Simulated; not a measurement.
## CoSi: 7 runs along one coordinate

System: CoSi (P2₁, 8 atoms in the cell).
Method: DFT PBEsol, scalar-relativistic, plane waves, PAW, no spin polarisation.

The 7 runs differ only in the geometry, by a shift of atoms along one path in a fixed cell. The shift s is measured from run 4: Co2 moves along the Cartesian direction (0.00, 0.00, 1.00), and Co1, Co3 and Co4 with it in fixed proportion. The structure derives from an entry of the Crystallography Open Database.

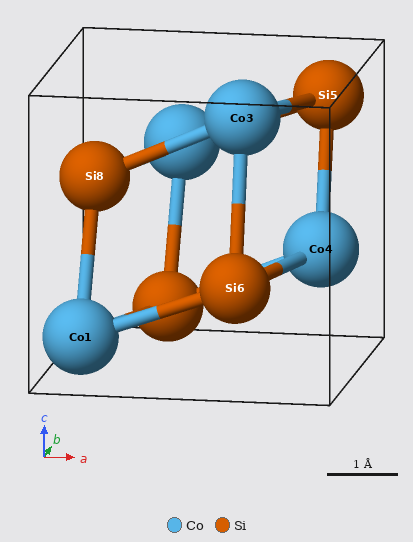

Figure 1. The structure of run 4 (ball-and-stick view of the cell of the calculation, seen slightly off an axis; atoms are numbered from 1 in the order of the input). An atom can appear more than once, as a periodic image.

## Input of run 4
```yaml
crystal:
  lattice:
    - [4.3858255225, 0.0, 0.0]
    - [0.0, 4.3858255225, 0.0]
    - [0.0, 0.0, 4.3858255225]
  atoms:
    - { symbol: Co, position: [0.1456446743, 0.1456446743, 0.1627452178] }
    - { symbol: Co, position: [0.3543553257, 0.8543553257, 0.6627452178] }
    - { symbol: Co, position: [0.6456446743, 0.3543553257, 0.8714558692] }
    - { symbol: Co, position: [0.8543553257, 0.6456446743, 0.3714558692] }
    - { symbol: Si, position: [0.8433288496, 0.8433288496, 0.8433288496] }
    - { symbol: Si, position: [0.6566711504, 0.1566711504, 0.3433288496] }
    - { symbol: Si, position: [0.3433288496, 0.6566711504, 0.1566711504] }
    - { symbol: Si, position: [0.1566711504, 0.3433288496, 0.6566711504] }
basis:
  ecutwfc: 420
kpoints:
  mp_grid: { grid: [10, 10, 10] }
hamiltonian:
  xc: pbesol
scf:
  occupations: { method: gaussian, width: 0.15 }
output:
  forces: true
  stress: true
  eigenvalues: true
```

Command:
```bash
dft run input.yaml --threads 2 --pin off --max-ram 5120MiB --backend cpu --events-out ev --progress --plain --runs-dir out
```

Lattice vectors (Å) and fractional positions of run 4:
```
   4.385826    0.000000    0.000000
   0.000000    4.385826    0.000000
   0.000000    0.000000    4.385826
Co  0.145645  0.145645  0.162745
Co  0.354355  0.854355  0.662745
Co  0.645645  0.354355  0.871456
Co  0.854355  0.645645  0.371456
Si  0.843329  0.843329  0.843329
Si  0.656671  0.156671  0.343329
Si  0.343329  0.656671  0.156671
Si  0.156671  0.343329  0.656671
```

Run 6 differs from it as follows:
```diff
-    - { symbol: Co, position: [0.1456446743, 0.1456446743, 0.1627452178] }
-    - { symbol: Co, position: [0.3543553257, 0.8543553257, 0.6627452178] }
-    - { symbol: Co, position: [0.6456446743, 0.3543553257, 0.8714558692] }
-    - { symbol: Co, position: [0.8543553257, 0.6456446743, 0.3714558692] }
+    - { symbol: Co, position: [0.1456446743, 0.1456446743, 0.1798457612] }
+    - { symbol: Co, position: [0.3543553257, 0.8543553257, 0.6798457612] }
+    - { symbol: Co, position: [0.6456446743, 0.3543553257, 0.8885564126] }
+    - { symbol: Co, position: [0.8543553257, 0.6456446743, 0.3885564126] }
```

## Results, with one run withheld

| run | shift s of Co2 (Å) | free energy per atom, from the lowest run given (meV) | pressure (GPa) | force along the path (eV/Å) |
| --- | --- | --- | --- | --- |
| 1 | −0.2750 | 87.45 | 4.22 | 7.345 |
| 2 | −0.0500 | 0.00 | 0.05 | −0.859 |
| 3 | −0.0250 | 4.03 | 0.25 | −1.723 |
| 4 | 0.0000 | 10.78 | 0.57 | −2.599 |
| 5 | 0.0500 | 32.63 | 1.62 | −4.406 |
| 6 | 0.0750 | ? | ? | ? |
| 7 | 0.1000 | 66.10 | 3.21 | −6.327 |

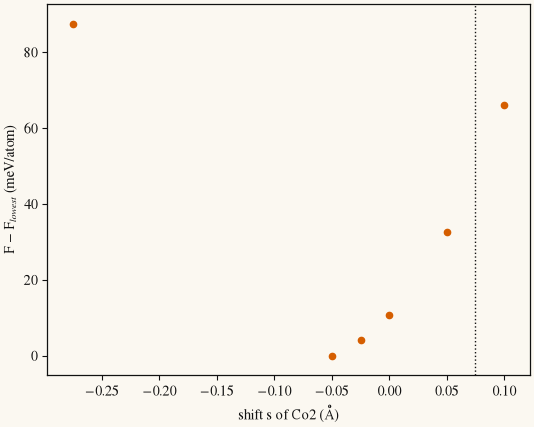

Figure 2. Free energy per atom of the runs given; the dotted line marks run 6.

Estimate the energy of run 6 from the others.

A cubic polynomial in the coordinate, fitted to the 6 runs given, misses them by at most 0.06 meV per atom. With x = s + 0.0333, it reads F = 2.3713 + 176.38 x + 2235.2 x² + 203.21 x³ (meV per atom). At run 6 it gives 47.95 meV per atom, and the run itself gives 47.86. The slope of the fit gives a force −dF/ds of −5.341 eV/Å along the path (summed over the atoms that move), and the printed forces give −5.349 eV/Å. The fit has its minimum at s = −0.0730 Å.

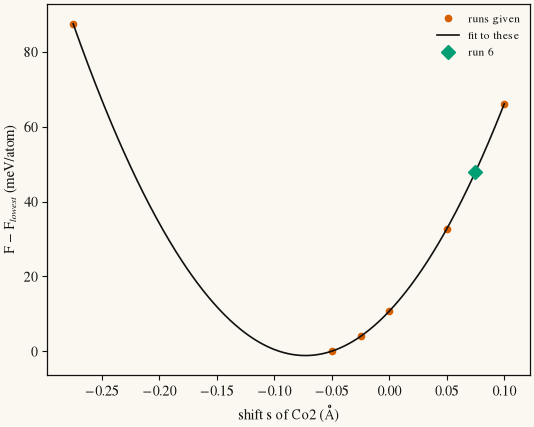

Figure 3. The fit and the withheld run.

## Output, shortened to warnings, some set-up lines, iterations and results (run 6)
```
Basis set: ecut = 420 eV, 1647 PW (Γ), exchange–correlation on 60×60×60 points (8 copies of the dense FFT grid, shifted against one another)
Symmetry: 2 space group operations
k-points: 312 of 1000 (time reversal used)
Initial density: superposition of atomic densities (neutral atoms: chi_scale 0, normalization atom), corrected by the library's trained network
[...]
SCF iter   1: F=—  HF=-22863.405717 eV  |F-HF|=—  |Δ(HF+E_count)|=         —  Δρ=1.50e-2  dr2=8.21e-2  ethr=1.77e-3  ⟨swp⟩=6.8  Hψ=62088  notcnv=0  defer=13
SCF iter   2: F=—  HF=-22863.388780 eV  |F-HF|=—  |Δ(HF+E_count)|=   1.69e-2  Δρ=4.81e-3  dr2=7.94e-3  ethr=9.78e-5  ⟨swp⟩=2.8  Hψ=26882  notcnv=0  defer=29
SCF iter   3: F=—  HF=-22863.387499 eV  |F-HF|=—  |Δ(HF+E_count)|=   1.28e-3  Δρ=8.22e-4  dr2=1.78e-4  ethr=9.46e-6  ⟨swp⟩=2.1  Hψ=19893  notcnv=0  defer=29
SCF iter   4: F=—  HF=-22863.387477 eV  |F-HF|=—  |Δ(HF+E_count)|=   2.16e-5  Δρ=1.94e-4  dr2=1.52e-5  ethr=2.12e-7  ⟨swp⟩=2.0  Hψ=23166  notcnv=0  defer=29
SCF iter   5: F=—  HF=-22863.387619 eV  |F-HF|=—  |Δ(HF+E_count)|=   1.42e-4  Δρ=1.58e-4  dr2=1.50e-5  ethr=1.81e-8  ⟨swp⟩=2.0  Hψ=28188  notcnv=0  defer=29
SCF iter   6: F=—  HF=-22863.387617 eV  |F-HF|=—  |Δ(HF+E_count)|=   1.83e-6  Δρ=5.24e-5  dr2=2.12e-6  ethr=1.79e-8  ⟨swp⟩=1.1  Hψ=15540  notcnv=0  defer=29
SCF iter   7: F=—  HF=-22863.387617 eV  |F-HF|=—  |Δ(HF+E_count)|=   2.04e-7  Δρ=1.97e-5  dr2=1.70e-7  ethr=2.52e-9  ⟨swp⟩=2.0  Hψ=20675  notcnv=0  defer=29
SCF iter   8: F=-22863.387617 eV  HF=-22863.387617 eV  |F-HF|=4.27e-9  |Δ(HF+E_count)|=   6.74e-9  Δρ=3.27e-6  dr2=5.01e-9  ethr=1.19e-10  ⟨swp⟩=8.9  Hψ=57250  notcnv=0
SCF 1 converged in 8 iterations: F = -22863.387617 eV  dr2 = 5.01e-9
SCF converged after 8 iterations
Free energy (F): -22863.387617 eV
Harris-Foulkes:  -22863.387617 eV  (|F-HF|=4.27e-9)
Internal energy: -22863.371501 eV  (E = F + TS)
E sigma→0 (E₀):  -22863.379559 eV
Entropy (-TS):   -0.016116 eV (-2.014 meV/atom)
Fermi energy:    17.210946 eV
--- Per-component energies (eV) ---
  E_band       = -907.091166
  E_kinetic    = 2020.347696
  E_local      = -14074.538895  (includes V_loc(G=0)·N_el)
  E_nonlocal   = 1931.096390
  E_hartree    = 6110.315883
  E_xc         = -866.518644
  E_vxc        = -1027.734814  (∫ρ·V_xc dr)
  E_paw        = -7935.664129  (= ΣΔE_a)
  E_vpaw       = -1976.898459  (= ΣTr[D̂ρ^β])
  E_aug_tail   = 0.000261  (compensation charges beyond the density's cutoff)
  E_ewald      = -10049.289982
  E_core_change = 0.879920  (= ΣΔE_core)
  E_smearing   = -0.016116  (= −TS)
  E_closure    = -0.000000  (closes the sum)
  Σ components = -22863.387617   (vs F -22863.387617, Δ=0.00e0)
--- Forces (eV/Å), atoms counted from 1 ---
  atom   1  Co     0.04157461    -0.20102426    -1.24468405
  atom   2  Co    -0.04157461     0.20102426    -1.24468405
  atom   3  Co     0.09114678    -0.00559598    -1.43000727
  atom   4  Co    -0.09114678     0.00559598    -1.43000727
  atom   5  Si     0.28379154     0.42170427     1.36900766
  atom   6  Si    -0.28379154    -0.42170427     1.36900766
  atom   7  Si    -0.43164054     0.23119384     1.30568969
  atom   8  Si     0.43164054    -0.23119384     1.30568969
  max |Σ_I F_I| component: 1.21e-5 eV/Å
--- Stress (GPa, compression-positive) ---
        1.083566      -1.986016       0.000000
       -1.986018       1.183121       0.000000
        0.000000       0.000000       4.783718
  P = ⅓ Tr σ = 2.3501 GPa (23.501 kbar)
```

Notes: The run has no spin polarisation, so a magnetic state may lie lower.

Run times: 7 timed runs behind this (PBEsol single point; inputs of 8 atoms) took 18 to 20 s of wall time each (median 18 s), on 2 threads of AMD EPYC 9R45 (Zen 5). The hosts were shared with other jobs. The program was a development build.
